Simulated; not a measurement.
Consider Cs$_{2}$AgSbBr$_{6}$.

Input file:

```
crystal:
  lattice:
    - [0.0, 5.6891736714, 5.6891736714]
    - [5.6891736714, 0.0, 5.6891736714]
    - [5.6891736714, 5.6891736714, 0.0]
  atoms:
    - { symbol: Cs, position: [0.75, 0.75, 0.75] }
    - { symbol: Cs, position: [0.25, 0.25, 0.25] }
    - { symbol: Ag, position: [0.5, 0.5, 0.5] }
    - { symbol: Sb, position: [0.0, 0.0, 0.0] }
    - { symbol: Br, position: [0.751183166, 0.248816834, 0.248816834] }
    - { symbol: Br, position: [0.248816834, 0.248816834, 0.751183166] }
    - { symbol: Br, position: [0.248816834, 0.751183166, 0.751183166] }
    - { symbol: Br, position: [0.248816834, 0.751183166, 0.248816834] }
    - { symbol: Br, position: [0.751183166, 0.248816834, 0.751183166] }
    - { symbol: Br, position: [0.751183166, 0.751183166, 0.248816834] }
basis:
  ecutwfc: 420
kpoints:
  mp_grid: { grid: [4, 4, 4] }
hamiltonian:
  xc: pbe
scf:
  occupations: { method: gaussian, width: 0.05 }
output:
  forces: true
  stress: true
  eigenvalues: true
  write_density: true
  write_potential: true
  elf: true
  volumetric_format: npy
```

Run with:

```sh
dft run input.yaml --threads 2 --pin off --max-ram 5120MiB --backend cpu --events-out ev --progress --plain --runs-dir out
```

Below, planes, directions and counts refer to the conventional cell (a = 11.38 Å, b = 11.38 Å, c = 11.38 Å, α = 90.00°, β = 90.00°, γ = 90.00°).

Space group Fm-3m; a cell that goes back to a database of computed crystals (as listed there, or changed since), not necessarily the ambient phase.

Computed with DFT PBE, scalar-relativistic, plane waves, PAW.

What will maps of the valence pseudo-density and electron localisation function show?

Answer. Sb–Br (2.83 Å): the density is about 0.31 e/Å³ at the midpoint; the ELF is about 0.45 at the midpoint.
Ag–Br (2.86 Å): ρ is about 0.23 e/Å³ halfway; the ELF is about 0.20 at the midpoint.
Cs–Br (4.02 Å): ρ is about 0.03 e/Å³ halfway; the ELF is about 0 at the midpoint: an ionic contact with no shared pair.

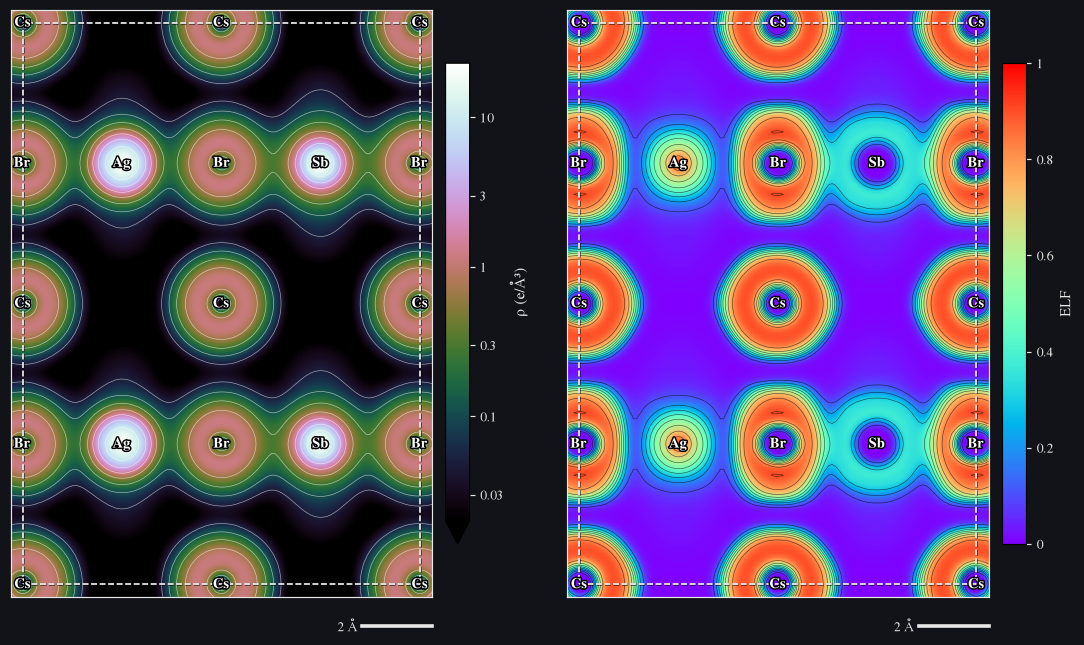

Computed valence pseudo-density and electron localisation function on the (011) plane of the conventional cell, in this order. 

The density is the valence pseudo-density of a PAW calculation; it isn't the true density close to the nuclei.

Cost: the PBE single point behind this (10 atoms in its input) needed 9.5 s on 2 threads of Arm Neoverse V1, with a peak memory of 0.72 GiB. The host was shared with other jobs. The program was a development build.
